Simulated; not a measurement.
# Geometry relaxation of Ti

Ti (1 atom in the cell), computed with DFT r2SCAN, scalar-relativistic, plane waves, PAW, no spin polarisation.

The structure derives from an entry of the Crystallography Open Database. It belongs to a series of runs on one base structure; here: film's bulk on the substrate's plane, third vector and atoms relaxed. Figures and captions count atoms from 1; the log counts them from 0 in places.

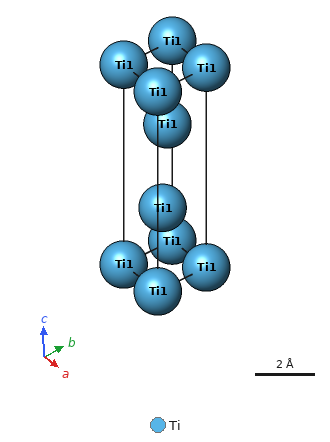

The input geometry (spheres-only view of the cell 3 times as large as that of the calculation, set on its symmetry axes, seen at an oblique angle; atoms are numbered from 1 in the order of the input). An atom can appear more than once, as a periodic image.

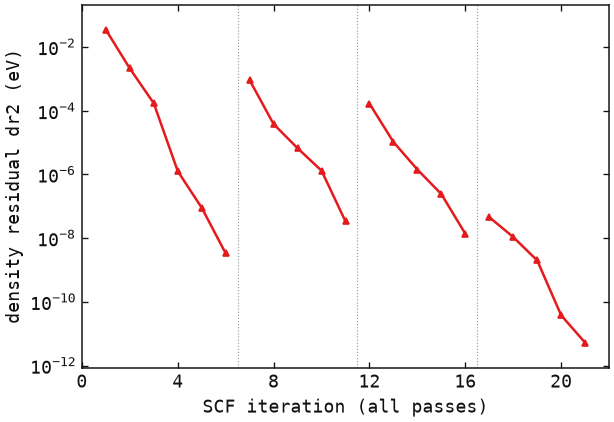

Convergence of the self-consistent field: density residual dr2 against the SCF iteration. The dotted lines part the SCF passes of the relaxation: geometry steps, rejected trials and re-solves on a re-selected basis. The passes take 6, 5, 5 and 5 iterations.

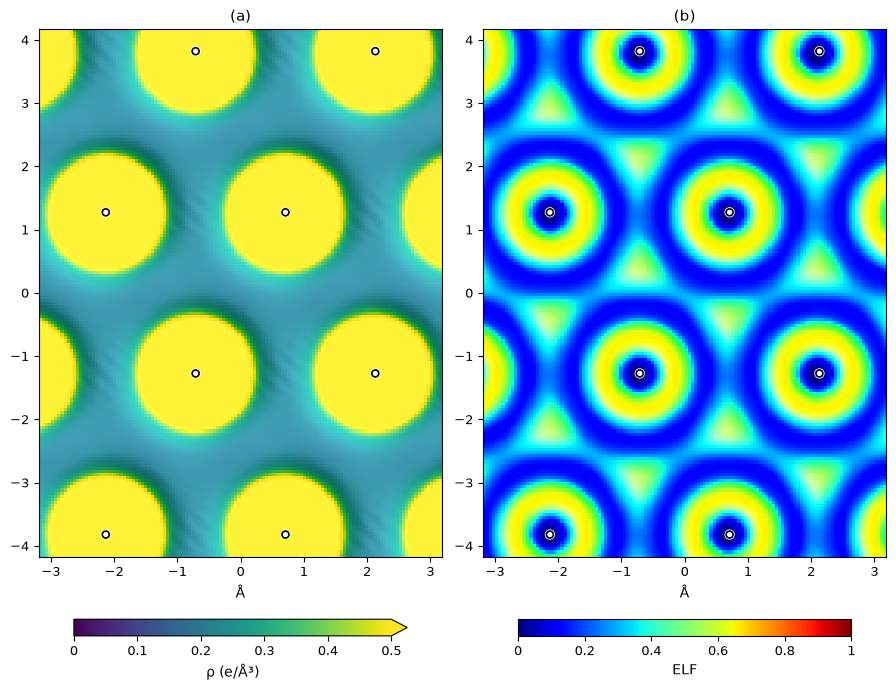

(a) valence charge density (pseudo); (b) ELF on the (101) plane of the conventional cell. Circles mark the nuclei in the plane (Ti). Atoms in the plane: Ti. Ti–Ti (2.84 Å): the density is about 0.2 e/Å³ at the midpoint; the ELF is about 0.20 at the midpoint (no localised pair between them). Ti–Ti (2.92 Å): ρ at the midpoint is about 0.19 e/Å³; the ELF is about 0.25 at the midpoint; no localised pair between them. Away from the nuclei the density in this plane falls to 0.19 e/Å³ at its lowest. The strong features right at Ti lie inside the PAW spheres (semicore, d or f shells) and say nothing about bonding. In a PAW calculation such maps are meaningful between the atoms, not at the nuclei.

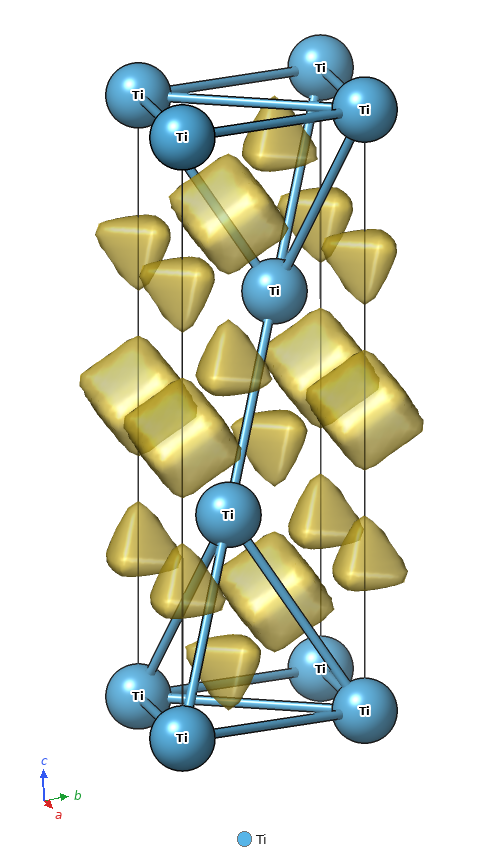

Isosurface of the ELF at 0.55 (yellow), seen slightly off an axis. Core shells and regions of very low density are left out. Sticks mark near contacts. The outline is the cell set on symmetry axes. Values along some short contacts: Ti–Ti (2.84 Å): the ELF is about 0.20 at the midpoint; no localised pair between them. Ti–Ti (2.92 Å): the ELF is about 0.25 at the midpoint; no shared electron pair.

The input that produced these results follows, with the program's output.

## The input
```yaml
crystal:
  lattice:
    - [2.8405558793, 0.0, 0.0]
    - [-1.4202779396, 2.4599935523, 0.0]
    - [1.4202779396, 0.8199978508, 2.4392699619]
  atoms:
    - { symbol: Ti, position: [0.0, 0.0, 0.0] }
basis:
  ecutwfc: 500
kpoints:
  mp_grid: { grid: [12, 12, 14] }
hamiltonian:
  xc: r2scan
scf:
  occupations: { method: gaussian, width: 0.1 }
output:
  forces: true
  stress: true
  eigenvalues: true
  write_density: true
  write_potential: true
  elf: true
  volumetric_format: npy
relax:
  adjacent_minimum: "off"
  f_tol: 0.01
  max_steps: 50
  cell: { fix: [a, b, gamma], stress_tol: 0.1 }
```

Launch command:
```bash
dft run input.yaml --threads 2 --pin off --max-ram 5120MiB --backend cpu --events-out ev --progress --plain --runs-dir out
```

## The program's output
```
Warning: crystal.symmetry: narrowed to the stabiliser of the k-point mesh — unitary ops 12 → 4; excluded 8 operations that carry a point of the 12×12×14 mesh (shift [0, 0, 0]) off the mesh (the run samples exactly the mesh kpoints.mp_grid names, as under crystal.symmetry.detect: false, and its converged state has the mesh's symmetry, not the crystal's; ε∞, the Born charges and the force constants of a linear response (`dielectric:` by the response, `phonons.method: dfpt`) are averaged over those of the crystal's operations that the state keeps within a tolerance, where `mesh_tensors`, `unaveraged_element` or `gamma_mean_max_change_ev_ang2` stands beside them; a row that `dielectric.field_direction` solves alone is averaged likewise, with nothing beside; a Γ-centred mesh of equal divisions is mapped onto itself by every operation and keeps the whole group, as does a half-shifted one under kpoints.further_shifts: images)
Engine: dft, x86_64-unknown-linux-gnu
Pseudopotentials: kind: paw
Pseudopotential: Ti, paw, valence charge 12, recommended cutoff 500 eV (meta_gga), Ti.paw
Functional definition: r2SCAN
  parameter k0 = 0.174
  parameter k1 = 0.065
  parameter a1 = 4.9479
  exchange = r2scan_x(k0 = k0, k1 = k1, a1 = a1)
  correlation = r2scan_c
Crystal: 1 atoms, lattice volume = 17.045 Å³
Basis set: ecut = 500 eV, 429 PW (Γ), exchange–correlation on 96×96×96 points (64 copies of the dense FFT grid, shifted against one another)
Bands: 10, of which v1, the nominal top of the filled ones, is band 6 counted from 1 (5 counted from 0)
Symmetry: 4 space group operations
k-points: 554 of 2016
Non-local potential: Ti, projectors of the file, l = 0: 3, l = 1: 2, l = 2: 3, l = 3: 1
PAW form: soft (Blöchl's): semilocal exchange-correlation on the pseudo side does not see the compensation charge
PAW frozen core: Ti, regenerated for the run's functional (the file was generated under x = pbe(κ = 0.804, μ = 0.2195149727645171), c = pbe(β = 0.06672455060314922))
PAW one-centre angular grid: Ti, 590 points (default); XC on 160 Gauss nodes
Initial density: superposition of atomic densities (neutral atoms: chi_scale 0, normalization atom), corrected by the library's trained network
Initial wavefunctions: pseudopotential atomic-orbital guess
Functional: x = r2scan, c = r2scan; τ floored in thin density (d = 2e-4 eV/Å³)
SCF iter   1: F=—  HF=-2504.267763 eV  |F-HF|=—  |Δ(HF+E_count)|=         —  Δρ=1.50e-2  dr2=3.46e-2  dr2_τ=8.64e-3  ethr=1.77e-3  ⟨swp⟩=4.5  Hψ=30436  notcnv=0
preconditioner: auto → none  [metal: Δε(μ)=0.015 eV  Ē_g=4.602 eV  σ=0.100 eV  W_gap=0.08  n_scr=0 (ndim 8)  ℏωp=18.0 eV  f_vac=0.000  D(μ)=1.39/eV (n_scr^D=14)]
SCF iter   2: F=—  HF=-2504.288622 eV  |F-HF|=—  |Δ(HF+E_count)|=   2.09e-2  Δρ=4.51e-3  dr2=2.11e-3  dr2_τ=7.64e-4  ethr=2.88e-4  ⟨swp⟩=2.9  Hψ=15097  notcnv=0  defer=15
SCF iter   3: F=—  HF=-2504.288383 eV  |F-HF|=—  |Δ(HF+E_count)|=   2.39e-4  Δρ=1.73e-3  dr2=1.70e-4  dr2_τ=6.81e-5  ethr=1.76e-5  ⟨swp⟩=3.0  Hψ=10793  notcnv=0  defer=15
SCF iter   4: F=—  HF=-2504.288811 eV  |F-HF|=—  |Δ(HF+E_count)|=   4.28e-4  Δρ=1.17e-4  dr2=1.26e-6  dr2_τ=3.59e-7  ethr=1.41e-6  ⟨swp⟩=2.0  Hψ=8764  notcnv=0  defer=15
SCF iter   5: F=—  HF=-2504.288814 eV  |F-HF|=—  |Δ(HF+E_count)|=   3.49e-6  Δρ=3.20e-5  dr2=8.98e-8  dr2_τ=1.15e-8  ethr=1.05e-8  ⟨swp⟩=2.9  Hψ=8896  notcnv=0  defer=15
SCF iter   6: F=-2504.288814 eV  HF=-2504.288814 eV  |F-HF|=7.80e-9  |Δ(HF+E_count)|=   1.62e-7  Δρ=7.02e-6  dr2=3.33e-9  dr2_τ=4.70e-10  ethr=7.48e-10  ⟨swp⟩=5.1  Hψ=28126  notcnv=0
SCF 1 converged in 6 iterations: F = -2504.288814 eV  dr2 = 3.33e-9
  greatest PAW one-centre occupation: 1.000 electrons in one spin orbital (limit 2), on the Ti atom at site 0 (counted from 0), in its partial waves of l = 1
relax step   1: F+E_penalty+E_count = -2504.28881423 eV  Δ(F+E_penalty+E_count) = +0.000e0 eV  max|allowed force component| = 0.000e0 eV/Å  Δτ_max = 0.0000 Å  P = +2.096 GPa  Ω = 17.045 Å³  fix = [a, b, gamma]  reactions: a +5.352, b +3.566 GPa; gamma -1.031 GPa/rad  (6 SCF iters, dr2 threshold 1.00e-7 eV, accepted)
Crystal: 1 atoms, lattice volume = 16.700 Å³
Basis set: ecut = 500 eV, 423 PW (Γ), exchange–correlation on 96×96×96 points (64 copies of the dense FFT grid, shifted against one another)
Initial density: handed on by an earlier stage of this run
Initial wavefunctions: those handed on with the density
iter 1 solved again at ethr=7.08e-6 eV; its pass at ethr=3.10e-3 eV (dr2=8.50e-4 eV) is discarded
SCF iter   1: F=—  HF=-2504.279660 eV  |F-HF|=—  |Δ(HF+E_count)|=         —  Δρ=2.41e-3  dr2=9.07e-4  dr2_τ=5.67e-3  ethr=7.08e-6  ⟨swp⟩=1.0  Hψ=38327  notcnv=0
preconditioner: auto → none  [metal: Δε(μ)=0.003 eV  Ē_g=4.583 eV  σ=0.100 eV  W_gap=0.02  n_scr=0 (ndim 8)  ℏωp=18.2 eV  f_vac=0.000  D(μ)=1.41/eV (n_scr^D=14)]
SCF iter   2: F=—  HF=-2504.289686 eV  |F-HF|=—  |Δ(HF+E_count)|=   1.00e-2  Δρ=7.01e-4  dr2=3.79e-5  dr2_τ=1.82e-5  ethr=7.08e-6  ⟨swp⟩=2.0  Hψ=9132  notcnv=0
SCF iter   3: F=—  HF=-2504.289696 eV  |F-HF|=—  |Δ(HF+E_count)|=   1.03e-5  Δρ=3.09e-4  dr2=6.64e-6  dr2_τ=1.18e-6  ethr=3.16e-7  ⟨swp⟩=2.9  Hψ=9001  notcnv=0
SCF iter   4: F=—  HF=-2504.289707 eV  |F-HF|=—  |Δ(HF+E_count)|=   1.05e-5  Δρ=1.14e-4  dr2=1.31e-6  dr2_τ=1.69e-7  ethr=5.53e-8  ⟨swp⟩=2.8  Hψ=8719  notcnv=0
SCF iter   5: F=-2504.289707 eV  HF=-2504.289707 eV  |F-HF|=1.10e-8  |Δ(HF+E_count)|=   2.30e-7  Δρ=1.95e-5  dr2=3.35e-8  dr2_τ=2.75e-9  ethr=8.33e-10  ⟨swp⟩=5.1  Hψ=29102  notcnv=0
SCF 2 converged in 5 iterations: F = -2504.289707 eV  dr2 = 3.35e-8
relax step   2: F+E_penalty+E_count = -2504.28970711 eV  Δ(F+E_penalty+E_count) = -8.929e-4 eV  max|allowed force component| = 0.000e0 eV/Å  Δτ_max = 0.0000 Å  P = +4.659 GPa  Ω = 16.700 Å³  energy of the carried Pulay correction = +2.072e-4 eV  fix = [a, b, gamma]  reactions: a +7.196, b +4.792 GPa; gamma -1.387 GPa/rad  (5 SCF iters, dr2 threshold 1.00e-7 eV, accepted)
Crystal: 1 atoms, lattice volume = 16.849 Å³
iter 1 solved again at ethr=1.39e-6 eV; its pass at ethr=3.10e-3 eV (dr2=1.66e-4 eV) is discarded
SCF iter   1: F=—  HF=-2504.288845 eV  |F-HF|=—  |Δ(HF+E_count)|=         —  Δρ=1.03e-3  dr2=1.67e-4  dr2_τ=1.08e-3  ethr=1.39e-6  ⟨swp⟩=1.4  Hψ=37172  notcnv=0
preconditioner: auto → none  [metal: Δε(μ)=0.007 eV  Ē_g=4.525 eV  σ=0.100 eV  W_gap=0.04  n_scr=0 (ndim 8)  ℏωp=18.1 eV  f_vac=0.000  D(μ)=1.40/eV (n_scr^D=14)]
SCF iter   2: F=—  HF=-2504.290548 eV  |F-HF|=—  |Δ(HF+E_count)|=   1.70e-3  Δρ=3.38e-4  dr2=1.04e-5  dr2_τ=3.55e-6  ethr=1.39e-6  ⟨swp⟩=2.0  Hψ=8847  notcnv=0
SCF iter   3: F=—  HF=-2504.290547 eV  |F-HF|=—  |Δ(HF+E_count)|=   9.62e-7  Δρ=1.40e-4  dr2=1.42e-6  dr2_τ=2.47e-7  ethr=8.70e-8  ⟨swp⟩=2.9  Hψ=9001  notcnv=0
SCF iter   4: F=—  HF=-2504.290549 eV  |F-HF|=—  |Δ(HF+E_count)|=   2.04e-6  Δρ=5.23e-5  dr2=2.41e-7  dr2_τ=3.26e-8  ethr=1.18e-8  ⟨swp⟩=2.9  Hψ=8594  notcnv=0
SCF iter   5: F=-2504.290550 eV  HF=-2504.290550 eV  |F-HF|=6.65e-9  |Δ(HF+E_count)|=   1.35e-7  Δρ=1.14e-5  dr2=1.37e-8  dr2_τ=6.86e-10  ethr=8.33e-10  ⟨swp⟩=7.9  Hψ=34022  notcnv=0
SCF 3 converged in 5 iterations: F = -2504.290550 eV  dr2 = 1.37e-8
relax step   3: F+E_penalty+E_count = -2504.29054953 eV  Δ(F+E_penalty+E_count) = -8.424e-4 eV  max|allowed force component| = 0.000e0 eV/Å  Δτ_max = 0.0000 Å  P = +3.538 GPa  Ω = 16.849 Å³  energy of the carried Pulay correction = +1.172e-4 eV  fix = [a, b, gamma]  reactions: a +6.371, b +4.235 GPa; gamma -1.233 GPa/rad  (5 SCF iters, dr2 threshold 1.00e-7 eV, accepted)
Initial wavefunctions: pseudopotential atomic-orbital guess (no wavefunctions were taken with the density)
iter 1 solved again at ethr=7.16e-9 eV; its pass at ethr=3.10e-3 eV (dr2=8.59e-7 eV) is discarded
SCF iter   1: F=—  HF=-2504.290435 eV  |F-HF|=—  |Δ(HF+E_count)|=         —  Δρ=4.11e-5  dr2=4.54e-8  dr2_τ=3.17e-7  ethr=7.16e-9  ⟨swp⟩=3.0  Hψ=44333  notcnv=0
preconditioner: auto → none  [metal: Δε(μ)=0.007 eV  Ē_g=4.531 eV  σ=0.100 eV  W_gap=0.04  n_scr=0 (ndim 8)  ℏωp=18.1 eV  f_vac=0.000  D(μ)=1.40/eV (n_scr^D=14)]
SCF iter   2: F=—  HF=-2504.290435 eV  |F-HF|=—  |Δ(HF+E_count)|=   7.30e-8  Δρ=1.91e-5  dr2=1.08e-8  dr2_τ=1.04e-8  ethr=3.78e-10  ⟨swp⟩=2.2  Hψ=8135  notcnv=0
SCF iter   3: F=—  HF=-2504.290435 eV  |F-HF|=—  |Δ(HF+E_count)|=   1.35e-8  Δρ=5.59e-6  dr2=1.99e-9  dr2_τ=6.93e-10  ethr=8.98e-11  ⟨swp⟩=2.2  Hψ=7132  notcnv=0
SCF iter   4: F=—  HF=-2504.290435 eV  |F-HF|=—  |Δ(HF+E_count)|=  3.69e-10  Δρ=1.37e-6  dr2=3.78e-11  dr2_τ=7.80e-11  ethr=1.00e-12  ⟨swp⟩=3.9  Hψ=25502  notcnv=0
SCF iter   5: F=-2504.290435 eV  HF=-2504.290435 eV  |F-HF|=1.09e-11  |Δ(HF+E_count)|=  1.56e-10  Δρ=3.75e-7  dr2=5.22e-12  dr2_τ=5.43e-12  ethr=1.00e-12  ⟨swp⟩=5.0  Hψ=18974  notcnv=0
SCF 4 converged in 5 iterations: F = -2504.290435 eV  dr2 = 5.22e-12
relax step   4: F+E_penalty+E_count = -2504.29043508 eV  Δ(F+E_penalty+E_count) = +1.144e-4 eV  max|allowed force component| = 0.000e0 eV/Å  Δτ_max = 0.0000 Å  P = +3.532 GPa  Ω = 16.849 Å³  fix = [a, b, gamma]  reactions: a +6.367, b +4.232 GPa; gamma -1.233 GPa/rad  stress off target by 9.91e-3 GPa on what of the cell is left free  SCF on the basis re-selected at this cell (its energy is not comparable with the rows above)  (5 SCF iters)
basis re-selected at this cell: Δ(F+E_penalty+E_count) = +1.144e-4 eV, ΔP = -0.005 GPa vs the last step (what re-selecting the basis moved, of the pressure what is left beyond the Pulay correction that the steps carried, after the strain that the cell walked since its last selection, with what the two solves' SCF thresholds leave and, on support functions, any second-order correction that the steps lacked; it is no measure of the basis error at this ecutwfc). This SCF's stress stands 9.91e-3 GPa from its target on what of the cell is left free (relax.cell.stress_tol is 1.00e-1 GPa) and its largest allowed force component is 0.00e0 eV/Å (relax.f_tol is 1.00e-2 eV/Å): within both
SCF converged after 5 iterations
Free energy (F): -2504.290435 eV
Harris-Foulkes:  -2504.290435 eV  (|F-HF|=1.09e-11)
Internal energy: -2504.283428 eV  (E = F + TS)
E sigma→0 (E₀):  -2504.286931 eV
Entropy (-TS):   -0.007007 eV (-7.007 meV/atom)
Fermi energy:    13.743115 eV
--- Per-component energies (eV) ---
  E_band       = -164.268592
  E_kinetic    = 273.335998
  E_local      = -793.321520  (includes V_loc(G=0)·N_el)
  E_nonlocal   = 7.427378
  E_hartree    = 326.270388
  E_xc         = -93.048095
  E_vxc        = -133.065215  (∫ρ·V_xc dr)
  E_paw        = -1056.879692  (= ΣΔE_a)
  E_vpaw       = -180.364553  (= ΣTr[D̂ρ^β])
  E_aug_tail   = 0.000087  (compensation charges beyond the density's cutoff)
  E_vtau       = 9.178485  (kinetic-family band-sum trace: ∫τ·v_τ [+ j·A + Jᵃ·Aᵃ] dr)
  E_ewald      = -1167.814516
  E_core_change = -0.253457  (= ΣΔE_core)
  E_smearing   = -0.007007  (= −TS)
  E_closure    = 0.000000  (closes the sum)
  Σ components = -2504.290435   (vs F -2504.290435, Δ=0.00e0)
--- Forces (eV/Å), atoms counted from 1 ---
  atom   1  Ti     0.00000000     0.00000000    -0.00000000
  max |Σ_I F_I| component: 2.47e-32 eV/Å
--- Stress (GPa, compression-positive) ---
        5.304210       0.008242      -0.008552
        0.008242       5.294693      -0.004937
       -0.008552      -0.004937      -0.002114
  P = ⅓ Tr σ = 3.5323 GPa (35.323 kbar)
--- Band table (eV; the first three rows and the last of 554) ---
  k-point 0: bands = ["-45.2749", "-20.0672", "-20.0123", "-20.0108", "7.1739", "14.4706", "14.8786", "14.8794", "16.6398", "16.6402"]
  k-point 1: bands = ["-45.2688", "-20.1034", "-20.0162", "-20.0148", "7.3417", "14.3717", "14.9243", "14.9251", "16.6155", "16.6160"]
  k-point 2: bands = ["-45.2517", "-20.2040", "-20.0270", "-20.0257", "7.8263", "14.1148", "15.0244", "15.0252", "16.5866", "16.5875"]
  k-point 553: bands = ["-45.1212", "-20.8133", "-20.1485", "-20.1294", "10.9703", "14.4062", "14.4173", "14.8749", "17.5906", "17.8304"]
--- Relaxed structure (3 steps of the walk, 3 accepted, 1 SCFs on fresh bases) ---
  F+E_penalty+E_count = -2504.29043508 eV   max|allowed force component| = 0.000e0 eV/Å   (the final SCF, on the basis selected at the relaxed cell)
  cell:  # Å, volume = 16.8487 Å³
    - [2.8405558349053868, -2.5645768736870174e-8, -0.0005020653026020051]
    - [-1.420277939612574, 2.459993552335955, -3.6216879999447625e-11]
    - [1.4198467715664609, 0.8197489157881712, 2.4108378088269453]
  atoms:
    - { symbol: Ti, position: [0.0, 0.0, 0.0] }
```

## Trajectory as extended XYZ (Å, eV, eV/Å), 4 frames, from step=1 to step=4
```
1
Lattice="2.8406 0.0000 0.0000 -1.4203 2.4600 0.0000 1.4203 0.8200 2.4393" Properties=species:S:1:pos:R:3:forces:R:3 step=1 energy=-2504.28881 pressure_GPa=2.10
Ti    0.0000    0.0000    0.0000    0.0000   0.0000   0.0000
1
Lattice="2.8406 0.0000 -0.0003 -1.4203 2.4600 0.0000 1.4200 0.8198 2.3897" Properties=species:S:1:pos:R:3:forces:R:3 step=2 energy=-2504.28971 pressure_GPa=4.66
Ti    0.0000    0.0000    0.0000    0.0000   0.0000   0.0000
1
Lattice="2.8406 0.0000 -0.0005 -1.4203 2.4600 0.0000 1.4198 0.8197 2.4108" Properties=species:S:1:pos:R:3:forces:R:3 step=3 energy=-2504.29055 pressure_GPa=3.54
Ti    0.0000    0.0000    0.0000    0.0000   0.0000   0.0000
1
Lattice="2.8406 0.0000 -0.0005 -1.4203 2.4600 0.0000 1.4198 0.8197 2.4108" Properties=species:S:1:pos:R:3:forces:R:3 step=4 energy=-2504.29043 pressure_GPa=3.53
Ti    0.0000    0.0000    0.0000    0.0000   0.0000   0.0000
```

## Results in brief

- outcome: converged
- space group (tolerance 0.01 Å): R-3m (166)
- electrons treated: 12
- free energy: −2504.2904 eV
- Fermi energy: 13.743 eV
- gap on the k-point mesh: none (metallic)
- pressure: 3.53 GPa
- final volume: 16.85 Å³
- largest force (length of the vector) at the end: under 0.001 eV/Å
- final cell: a = 2.841 Å, b = 2.841 Å, c = 2.915 Å, α = 90.00°, β = 60.87°, γ = 120.00°
- hardware: 2 threads of AMD EPYC (Zen 3), 32 GiB of memory available, shared host
- wall time: 24 s (CPU time 47 s)
- peak memory: 0.56 GiB

The program warns: the k-point mesh lowers the symmetry that the run can use.
